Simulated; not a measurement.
**Two runs on Ge2Si13**

System: Ge2Si13 (defect cell, 15 atoms in the cell).
Method of run A: DFT PBE, scalar-relativistic, plane waves, PAW, PAW set soft_1, no spin polarisation.

The structure derives from a Materials Project entry. Text and figures count atoms from 1; the logs count them from 0 in places.

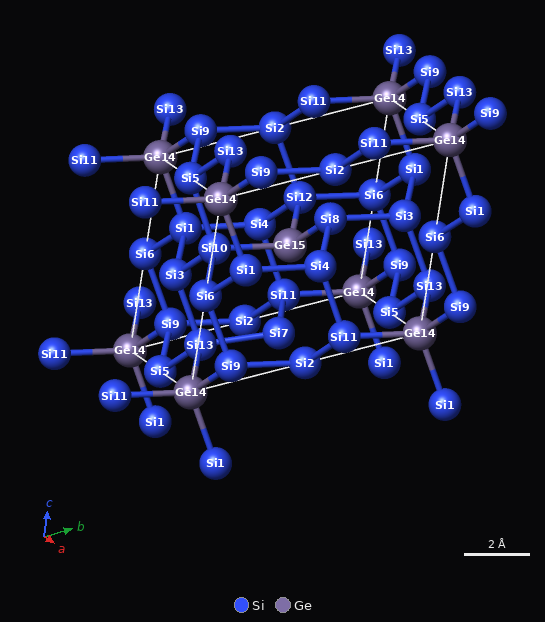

**Figure 1.** The input geometry (ball-and-stick view of the cell of the calculation, seen slightly off an axis; bonded neighbours outside the cell are drawn too; atoms are numbered from 1 in the order of the input). An atom can appear more than once, as a periodic image.

Input file, run A:
```yaml
crystal:
  lattice:
    - [-5.5004980758, 5.5004980758, 0.0]
    - [0.0, 5.5004980758, -5.5004980758]
    - [-5.5004980758, 0.0, -5.5004980758]
  atoms:
    - { symbol: Si, position: [0.1264522033, 0.1264522033, 0.6206433901] }
    - { symbol: Si, position: [0.0, 0.5, 0.0] }
    - { symbol: Si, position: [0.5, 0.0, 0.5] }
    - { symbol: Si, position: [0.0, 0.5, 0.5] }
    - { symbol: Si, position: [0.5, 0.0, 0.0] }
    - { symbol: Si, position: [0.0, 0.0, 0.5] }
    - { symbol: Si, position: [0.508804009, 0.508804009, 0.0449509784] }
    - { symbol: Si, position: [0.6264522033, 0.6264522033, 0.6264522033] }
    - { symbol: Si, position: [0.1264522033, 0.1264522033, 0.1264522033] }
    - { symbol: Si, position: [0.6264522033, 0.1206433901, 0.6264522033] }
    - { symbol: Si, position: [0.1264522033, 0.6206433901, 0.1264522033] }
    - { symbol: Si, position: [0.1206433901, 0.6264522033, 0.6264522033] }
    - { symbol: Si, position: [0.6206433901, 0.1264522033, 0.1264522033] }
    - { symbol: Ge, position: [0.0, 0.0, 0.0] }
    - { symbol: Ge, position: [0.5, 0.5, 0.5] }
basis:
  ecutwfc: 420
kpoints:
  mp_grid: { grid: [4, 4, 4] }
hamiltonian:
  xc: pbe
  pseudopotentials: { kind: paw, paw: { folder: soft_1 } }
scf:
  occupations: { method: gaussian, width: 0.05 }
output:
  forces: true
  stress: true
  eigenvalues: true
  write_density: true
  write_potential: true
  elf: true
  volumetric_format: npy
```

Command:
```bash
dft run input.yaml --threads 4 --pin off --max-ram 8192MiB --backend cpu --events-out ev --progress --plain --runs-dir out
```

Hardware: 4 threads of Arm Neoverse V2, 24 GiB of memory available, shared host.

Output, shortened to warnings, some set-up lines, iterations and results (run A):
```
Basis set: ecut = 420 eV, 6423 PW (Γ), exchange–correlation on 108×108×108 points (8 copies of the dense FFT grid, shifted against one another)
Symmetry: 2 space group operations
k-points: 24 of 64 (time reversal used)
Initial density: superposition of atomic densities (chi_scale 0.1, normalization cell, long waves kept (reshape's long-wave potential 0.01 eV rms))
[...]
SCF iter   1: F=—  HF=-16853.534483 eV  |F-HF|=—  |Δ(HF+E_count)|=         —  Δρ=4.03e-2  dr2=5.88e0  ethr=3.10e-3  ⟨swp⟩=8.9  Hψ=7059  notcnv=0  defer=28
SCF iter   2: F=—  HF=-16852.744943 eV  |F-HF|=—  |Δ(HF+E_count)|=   7.90e-1  Δρ=2.48e-2  dr2=2.37e0  ethr=3.10e-3  ⟨swp⟩=2.0  Hψ=1652  notcnv=0  defer=122
SCF iter   3: F=—  HF=-16852.265938 eV  |F-HF|=—  |Δ(HF+E_count)|=   4.79e-1  Δρ=3.56e-3  dr2=5.94e-2  ethr=2.97e-3  ⟨swp⟩=3.1  Hψ=2213  notcnv=0  defer=141
SCF iter   4: F=—  HF=-16852.247330 eV  |F-HF|=—  |Δ(HF+E_count)|=   1.86e-2  Δρ=2.27e-3  dr2=2.72e-2  ethr=7.43e-5  ⟨swp⟩=2.5  Hψ=2686  notcnv=0  defer=197
SCF iter   5: F=—  HF=-16852.256846 eV  |F-HF|=—  |Δ(HF+E_count)|=   9.52e-3  Δρ=7.75e-4  dr2=4.60e-3  ethr=3.40e-5  ⟨swp⟩=2.0  Hψ=2177  notcnv=0  defer=197
SCF iter   6: F=—  HF=-16852.259224 eV  |F-HF|=—  |Δ(HF+E_count)|=   2.38e-3  Δρ=1.60e-4  dr2=2.84e-4  ethr=5.75e-6  ⟨swp⟩=2.0  Hψ=1840  notcnv=0  defer=197
SCF iter   7: F=—  HF=-16852.259332 eV  |F-HF|=—  |Δ(HF+E_count)|=   1.08e-4  Δρ=4.51e-5  dr2=1.87e-5  ethr=3.55e-7  ⟨swp⟩=2.0  Hψ=2082  notcnv=0  defer=197
SCF iter   8: F=—  HF=-16852.259280 eV  |F-HF|=—  |Δ(HF+E_count)|=   5.21e-5  Δρ=2.87e-5  dr2=5.36e-6  ethr=2.34e-8  ⟨swp⟩=2.0  Hψ=2132  notcnv=0  defer=198
SCF iter   9: F=—  HF=-16852.259278 eV  |F-HF|=—  |Δ(HF+E_count)|=   1.91e-6  Δρ=1.05e-5  dr2=1.12e-6  ethr=6.71e-9  ⟨swp⟩=2.0  Hψ=2084  notcnv=0  defer=198
SCF iter  10: F=-16852.259278 eV  HF=-16852.259278 eV  |F-HF|=7.18e-9  |Δ(HF+E_count)|=   1.81e-7  Δρ=2.78e-6  dr2=6.00e-8  ethr=1.25e-10  ⟨swp⟩=20.1  Hψ=12321  notcnv=0
SCF 1 converged in 10 iterations: F = -16852.259278 eV  dr2 = 6.00e-8
SCF converged after 10 iterations
Free energy (F): -16852.259278 eV
Harris-Foulkes:  -16852.259278 eV  (|F-HF|=7.18e-9)
Internal energy: -16852.253105 eV  (E = F + TS)
E sigma→0 (E₀):  -16852.256192 eV
Entropy (-TS):   -0.006173 eV (-0.412 meV/atom)
Fermi energy:    5.802896 eV
--- Per-component energies (eV) ---
  E_band       = -327.735992
  E_kinetic    = 696.175780
  E_local      = -6052.063522  (includes V_loc(G=0)·N_el)
  E_nonlocal   = 727.357028
  E_hartree    = 2819.685415
  E_xc         = -868.694013
  E_vxc        = -739.333185  (∫ρ·V_xc dr)
  E_paw        = -10673.359965  (= ΣΔE_a)
  E_vpaw       = -599.240124  (= ΣTr[D̂ρ^β])
  E_aug_tail   = 0.000557  (compensation charges beyond the density's cutoff)
  E_ewald      = -3501.354386
  E_smearing   = -0.006173  (= −TS)
  E_closure    = 0.000000  (closes the sum)
  Σ components = -16852.259278   (vs F -16852.259278, Δ=0.00e0)
--- Forces (eV/Å), atoms counted from 1 ---
  atom   1  Si    -0.01710655     0.04725013    -0.01710655
  atom   2  Si    -0.15326535     0.10200009     0.11665595
  atom   3  Si    -0.02871450    -0.07268770     0.20653139
  atom   4  Si     0.20653139    -0.07268770    -0.02871450
  atom   5  Si     0.11665595     0.10200009    -0.15326535
  atom   6  Si    -0.03132873     0.05895338    -0.03132873
  atom   7  Si     0.89710127     0.05912287     0.89710127
  atom   8  Si    -0.81643482    -0.17613204    -0.81643482
  atom   9  Si     0.01986099    -0.11944602     0.01986099
  atom  10  Si    -0.07194158    -0.15670510     0.21961236
  atom  11  Si    -0.46077493     0.24990460     0.00801172
  atom  12  Si     0.21961236    -0.15670510    -0.07194158
  atom  13  Si     0.00801172     0.24990460    -0.46077493
  atom  14  Ge     0.00810243    -0.09027359     0.00810243
  atom  15  Ge     0.10367722    -0.02447208     0.10367722
  max |Σ_I F_I| component: 2.64e-5 eV/Å
--- Stress (GPa, compression-positive) ---
       -2.368739       0.002104      -0.876375
        0.002104      -1.692731       0.002104
       -0.876375       0.002104      -2.368739
  P = ⅓ Tr σ = -2.1434 GPa (-21.434 kbar)
```

Run B used a changed input.

The two runs side by side:

| quantity | run A | run B |
| --- | --- | --- |
| outcome | converged | converged |
| free energy per atom (eV) | −1123.4840 | −1123.4411 |
| energy per atom, smearing taken to zero (eV) | −1123.4837 | −1123.4408 |
| gap on the mesh (eV) | 0.00 | 0.00 |
| largest force (eV/Å) | 1.270 | 1.393 |
| SCF iterations | 10 | 11 |
| irreducible k-points | 24 | 24 |
| plane waves at Γ | 6423 | 6423 |
| wall time (shared host) | 16 s | 15 s |

What was changed in the input?

The change (lines with − go, lines with + come):
```diff
-    - { symbol: Si, position: [0.508804009, 0.508804009, 0.0449509784] }
+    - { symbol: Si, position: [0.5666903021, 0.5666903021, -0.0094541078] }
```

With the same functional and potentials, run B lies 42.9 meV per atom higher. The largest force goes from 1.270 to 1.393 eV/Å. The SCF takes 11 iterations against 10.

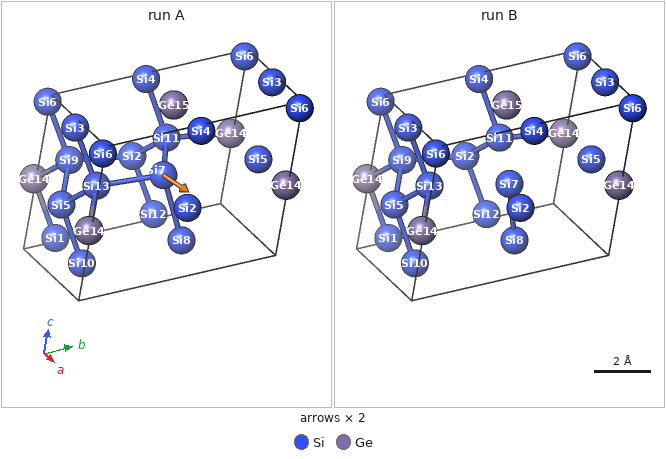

**Figure 2.** The two input geometries at one scale (ball-and-stick view of the cell of the calculation (origin shifted), seen slightly off an axis). The orange arrows on the first give the shifts of the atoms relative to the cell, magnified 2 times. Si7 moves most: 0.64 Å. Ge stays in place. The cell stays as it was. Among the contacts that change: Si7–Si11 2.466 → 2.900 Å, Si7–Si8 2.674 → 2.457 Å.

Output, shortened to warnings, some set-up lines, iterations and results (run B):
```
Basis set: ecut = 420 eV, 6423 PW (Γ), exchange–correlation on 108×108×108 points (8 copies of the dense FFT grid, shifted against one another)
Symmetry: 2 space group operations
k-points: 24 of 64 (time reversal used)
Initial density: superposition of atomic densities (chi_scale 0.1, normalization cell, long waves kept (reshape's long-wave potential 0.01 eV rms))
[...]
SCF iter   1: F=—  HF=-16852.852546 eV  |F-HF|=—  |Δ(HF+E_count)|=         —  Δρ=3.97e-2  dr2=5.82e0  ethr=3.10e-3  ⟨swp⟩=8.3  Hψ=6850  notcnv=0  defer=41
SCF iter   2: F=—  HF=-16852.073862 eV  |F-HF|=—  |Δ(HF+E_count)|=   7.79e-1  Δρ=2.44e-2  dr2=2.29e0  ethr=3.10e-3  ⟨swp⟩=2.0  Hψ=1658  notcnv=0  defer=141
SCF iter   3: F=—  HF=-16851.621979 eV  |F-HF|=—  |Δ(HF+E_count)|=   4.52e-1  Δρ=3.41e-3  dr2=5.57e-2  ethr=2.86e-3  ⟨swp⟩=3.4  Hψ=2254  notcnv=0  defer=165
SCF iter   4: F=—  HF=-16851.605467 eV  |F-HF|=—  |Δ(HF+E_count)|=   1.65e-2  Δρ=2.14e-3  dr2=2.43e-2  ethr=6.97e-5  ⟨swp⟩=2.8  Hψ=2722  notcnv=0  defer=179
SCF iter   5: F=—  HF=-16851.613393 eV  |F-HF|=—  |Δ(HF+E_count)|=   7.93e-3  Δρ=7.98e-4  dr2=4.47e-3  ethr=3.04e-5  ⟨swp⟩=2.2  Hψ=1982  notcnv=0  defer=179
SCF iter   6: F=—  HF=-16851.616025 eV  |F-HF|=—  |Δ(HF+E_count)|=   2.63e-3  Δρ=1.61e-4  dr2=2.17e-4  ethr=5.58e-6  ⟨swp⟩=2.0  Hψ=1862  notcnv=0  defer=179
SCF iter   7: F=—  HF=-16851.616171 eV  |F-HF|=—  |Δ(HF+E_count)|=   1.46e-4  Δρ=4.64e-5  dr2=1.80e-5  ethr=2.71e-7  ⟨swp⟩=2.0  Hψ=2102  notcnv=0  defer=179
SCF iter   8: F=—  HF=-16851.616124 eV  |F-HF|=—  |Δ(HF+E_count)|=   4.71e-5  Δρ=2.63e-5  dr2=4.42e-6  ethr=2.25e-8  ⟨swp⟩=2.0  Hψ=2155  notcnv=0  defer=179
SCF iter   9: F=—  HF=-16851.616123 eV  |F-HF|=—  |Δ(HF+E_count)|=   1.44e-6  Δρ=1.20e-5  dr2=1.43e-6  ethr=5.52e-9  ⟨swp⟩=2.0  Hψ=2082  notcnv=0  defer=179
SCF iter  10: F=—  HF=-16851.616123 eV  |F-HF|=—  |Δ(HF+E_count)|=   4.26e-7  Δρ=3.04e-6  dr2=1.17e-7  ethr=1.79e-9  ⟨swp⟩=2.0  Hψ=2100  notcnv=0  defer=179
SCF iter  11: F=-16851.616123 eV  HF=-16851.616123 eV  |F-HF|=6.37e-10  |Δ(HF+E_count)|=   2.08e-8  Δρ=8.91e-7  dr2=6.62e-9  ethr=1.25e-10  ⟨swp⟩=21.2  Hψ=11110  notcnv=0
SCF 1 converged in 11 iterations: F = -16851.616123 eV  dr2 = 6.62e-9
SCF converged after 11 iterations
Free energy (F): -16851.616123 eV
Harris-Foulkes:  -16851.616123 eV  (|F-HF|=6.37e-10)
Internal energy: -16851.608353 eV  (E = F + TS)
E sigma→0 (E₀):  -16851.612238 eV
Entropy (-TS):   -0.007770 eV (-0.518 meV/atom)
Fermi energy:    5.650203 eV
--- Per-component energies (eV) ---
  E_band       = -325.424245
  E_kinetic    = 693.997026
  E_local      = -6030.754662  (includes V_loc(G=0)·N_el)
  E_nonlocal   = 726.744811
  E_hartree    = 2810.665677
  E_xc         = -867.797804
  E_vxc        = -738.131703  (∫ρ·V_xc dr)
  E_paw        = -10672.805115  (= ΣΔE_a)
  E_vpaw       = -598.611298  (= ΣTr[D̂ρ^β])
  E_aug_tail   = 0.000559  (compensation charges beyond the density's cutoff)
  E_ewald      = -3511.658845
  E_smearing   = -0.007770  (= −TS)
  E_closure    = -0.000000  (closes the sum)
  Σ components = -16851.616123   (vs F -16851.616123, Δ=0.00e0)
--- Forces (eV/Å), atoms counted from 1 ---
  atom   1  Si    -0.03696083    -0.00737091    -0.03696083
  atom   2  Si     0.10289727    -0.07995489     0.19870552
  atom   3  Si     0.13902104     0.12004040     0.18452855
  atom   4  Si     0.18452855     0.12004040     0.13902104
  atom   5  Si     0.19870552    -0.07995489     0.10289727
  atom   6  Si    -0.03362797     0.04359645    -0.03362797
  atom   7  Si     0.10560763    -1.38508908     0.10560763
  atom   8  Si    -0.36860189     0.28864434    -0.36860189
  atom   9  Si     0.05313182    -0.10405604     0.05313182
  atom  10  Si    -0.03140038    -0.09394987     0.19300984
  atom  11  Si    -0.59130573     0.70267913     0.11402894
  atom  12  Si     0.19300984    -0.09394987    -0.03140038
  atom  13  Si     0.11402894     0.70267913    -0.59130573
  atom  14  Ge     0.00877605    -0.13790457     0.00877605
  atom  15  Ge    -0.03780514     0.00455627    -0.03780514
  max |Σ_I F_I| component: 5.98e-6 eV/Å
--- Stress (GPa, compression-positive) ---
       -2.256233       1.028392      -0.540643
        1.028392      -3.293360       1.028392
       -0.540643       1.028392      -2.256233
  P = ⅓ Tr σ = -2.6019 GPa (-26.019 kbar)
```
